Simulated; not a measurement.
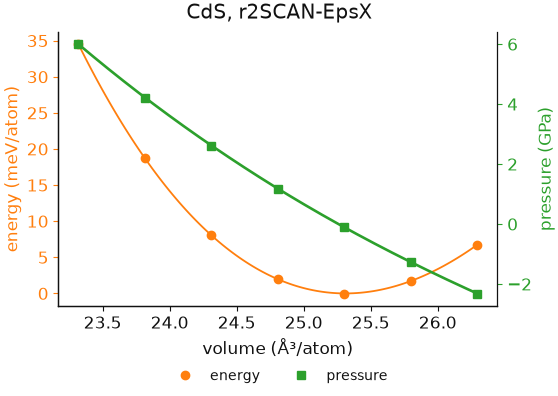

The plot gives the computed energy and pressure against volume for CdS, space group F-43m (No. 216).

Cell as given: a = 4.125 Å, b = 4.125 Å, c = 4.125 Å, α = 60.00°, β = 60.00°, γ = 60.00°; 2 atoms.

Calculation: plane-wave DFT, no spin polarisation; energies at scaled volumes of the given cell, shape and fractions fixed, counted from the fit's minimum, third-order Birch-Murnaghan fit. Level: r2SCAN-EpsX.

```json
{"setting": "k mesh", "value": "4×4×4"}
{"setting": "occupations", "value": "Fermi–Dirac"}
{"setting": "smearing width", "value": "0.05 eV"}
{"setting": "potentials", "value": "built-in PAW"}
{"setting": "wave cutoff", "value": "500 eV"}
{"setting": "density cutoff", "value": "2000 eV"}
```

Give the values behind the plot as a table.

| volume (Å³/atom) | energy (meV/atom) | pressure (GPa) |
| --- | --- | --- |
| 23.32 | 34.51 | 6.00 |
| 23.82 | 18.71 | 4.22 |
| 24.31 | 8.02 | 2.62 |
| 24.81 | 2.01 | 1.18 |
| 25.30 | −0.03 | −0.11 |
| 25.80 | 1.73 | −1.27 |
| 26.30 | 6.76 | −2.32 |

Limits of the calculation: coarse k mesh.

The r2SCAN-EpsX equation of state behind this (2 atoms in its input) took 3.3 min (wall time) on 2 threads of Arm Neoverse V1. The host was shared with other jobs. The program was a development build.
